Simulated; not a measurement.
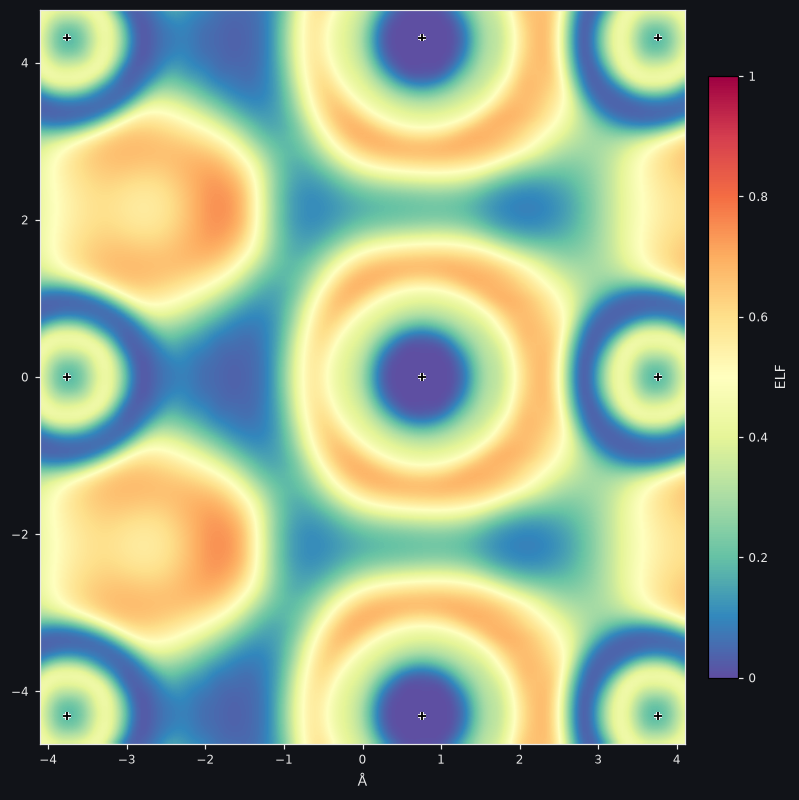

The ELF on a plane through atoms (crosses mark nuclei in the plane).

Method: DFT PBE, scalar-relativistic, plane waves, PAW.

Candidates:
A. Ti, a = 4.11 Å, b = 4.11 Å, c = 4.11 Å, α = 90.00°, β = 90.00°, γ = 90.00°. Space group Fm-3m; computed without spin polarisation.
B. Mg₃Sb₂, a = 4.32 Å, b = 4.32 Å, c = 7.52 Å, α = 90.00°, β = 90.00°, γ = 120.00°. Space group P-3m1; changed on purpose from its base cell (biaxial strain in the a-b plane, c and atoms relaxed: -6.0 %); computed pressure about 5 GPa in this cell.
C. NaTi₈Al₂₄ (slab), a = 7.87 Å, b = 8.02 Å, c = 25.07 Å, α = 90.00°, β = 90.00°, γ = 90.00°. Relaxed with some atoms or directions held in place (force components of up to 0.3 eV/Å remain); computed without spin polarisation.

Q: Which system is this?

A: Candidate B: Mg₃Sb₂ on the (11̄0) plane of the conventional cell, which holds Mg and Sb. Mg–Sb (3.01 Å): the ELF peaks at about 0.65 in the valence shell of Sb, 1.5 Å from its nucleus, and is about 0.65 at the midpoint.

Wall time of the runs: PBE cell relaxation (2 runs), 13 to 72 s each on one thread; PBE relaxation (33 atoms), 92 s on 4 threads. They ran on various AMD EPYC and Intel Xeon processors. This isn't a like-for-like benchmark. The hosts were shared, so the times are rough. The program was a development build.
